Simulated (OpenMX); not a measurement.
## A series of single points on GeAs

System: GeAs (2 atoms in the cell).
Method: Kohn-Sham DFT of a periodic cell, PBE, OpenMX 2013 PBE set, no spin polarisation (OpenMX 3.8.5).

The 7 runs differ only in the geometry, by an even scaling of the cell at fixed fractional positions. The structure derives from a Materials Project entry.

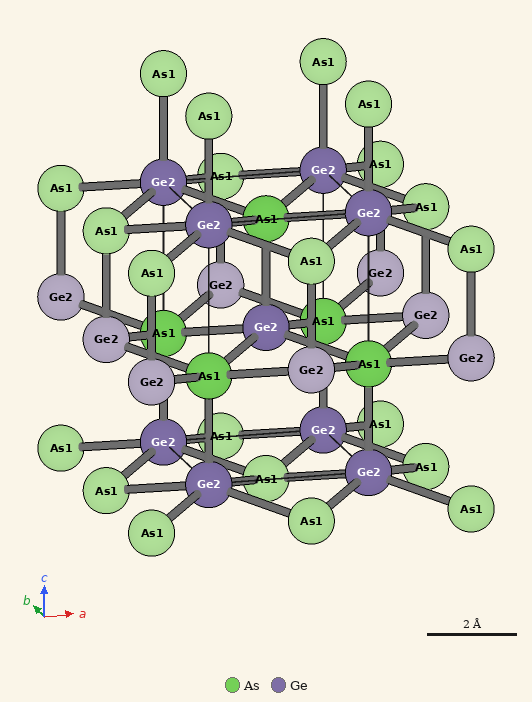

Figure 1. The structure of run 4 (ball-and-stick view of the cell 2 times as large as that of the calculation, set on its symmetry axes, seen slightly off an axis; neighbours outside the cell are drawn fainter; atoms are numbered from 1 in the order of the input).

## Input of run 4
```
System.CurrrentDirectory             ./
System.Name                          GeAs
DATA.PATH                            ./DFT_DATA13
level.of.stdout                      1
level.of.fileout                     1
Species.Number                       2
<Definition.of.Atomic.Species
  As  As7.0-s3p2d2           As_PBE13
  Ge  Ge7.0-s3p2d2           Ge_PBE13
Definition.of.Atomic.Species>

Atoms.Number                         2
Atoms.SpeciesAndCoordinates.Unit     FRAC
<Atoms.SpeciesAndCoordinates
    1  As    0.4159460000    0.4159460000    0.0000000000   7.500  7.500
    2  Ge    0.9980540000    0.9980540000    0.0000000000   2.000  2.000
Atoms.SpeciesAndCoordinates>

Atoms.UnitVectors.Unit               Ang
<Atoms.UnitVectors
    -1.8665950000    1.8665950000    3.0290370000
     1.8665950000   -1.8665950000    3.0290370000
     1.8665950000    1.8665950000   -3.0290370000
Atoms.UnitVectors>

scf.XcType                           GGA-PBE
scf.SpinPolarization                 off
scf.ElectronicTemperature            580.226
scf.energycutoff                     500.0
scf.maxIter                          100
scf.EigenvalueSolver                 band
scf.Kgrid                            11 11 11
scf.Mixing.Type                      rmm-diisk
scf.Init.Mixing.Weight               0.05
scf.Min.Mixing.Weight                0.001
scf.Max.Mixing.Weight                0.3
scf.Mixing.History                   25
scf.Mixing.StartPulay                8
scf.criterion                        1.0e-8
scf.stress.tensor                    on
MD.Type                              nomd
```

Command:
```bash
openmx GeAs.dat -nt 1 > GeAs.std
```

Run 6 has the same physical settings and fractional positions; its lattice vectors (Å) are:
```
  -1.891158    1.891158    3.068897
   1.891158   -1.891158    3.068897
   1.891158    1.891158   -3.068897
```

## Results, with one run withheld

| run | volume per atom (Å³) | free energy per atom, from the lowest run given (meV) |
| --- | --- | --- |
| 1 | 19.841 | 36.37 |
| 2 | 20.263 | 20.46 |
| 3 | 20.685 | 9.45 |
| 4 | 21.107 | 2.81 |
| 5 | 21.530 | 0.00 |
| 6 | 21.952 | ? |
| 7 | 22.374 | 4.49 |

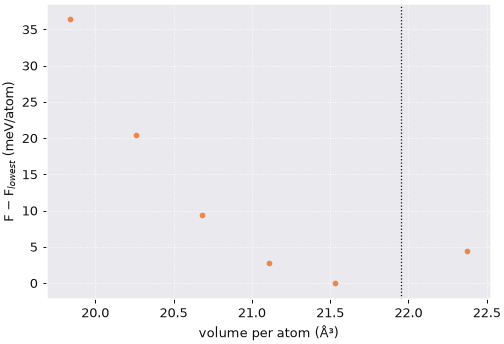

Figure 2. Free energy per atom of the runs given; the dotted line marks run 6.

Fit the runs given and predict run 6.

A cubic polynomial in V^(−2/3) (the Birch–Murnaghan form), fitted to the 6 runs given, misses them by at most 0.02 meV per atom. With x = V^(−2/3) − 0.13163 Å⁻², it reads F = 4.9453 + 3516.5 x + 6.1542e+05 x² + 1.9888e+06 x³ (meV per atom). At run 6 it gives 0.71 meV per atom, and the run itself gives 0.70. The fit has its minimum at 21.651 Å³ per atom, where V d²F/dV² gives 65.2 GPa. Cell shape and fractional positions are held, so this is the stiffness under even scaling; the relaxed bulk modulus wasn't computed.

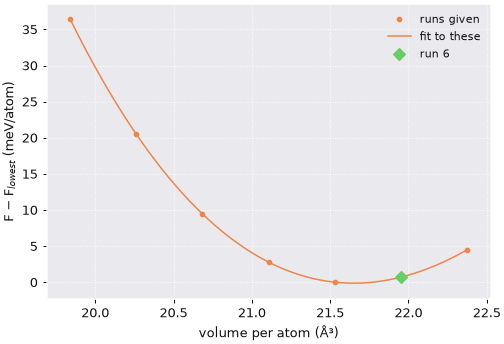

Figure 3. The fit and the withheld run.

## Some lines of the output (run 6)
```
[...]
  Cell_Volume =    296.274731082131 (Bohr^3)
        Total energy (Hartree) at MD = 1
   kloop=0
   kloop=1
   kloop=665
```

Notes: Points of doubt noted for this run: few d functions beyond semicore. With a small basis of atomic orbitals these values can differ much from converged plane-wave results.

Timing: 7 timed runs behind this (PBE single point; inputs of 2 atoms) needed 71 to 85 s of wall time each (median 81 s), on one thread of Arm Neoverse V2. The hosts were shared with other jobs.
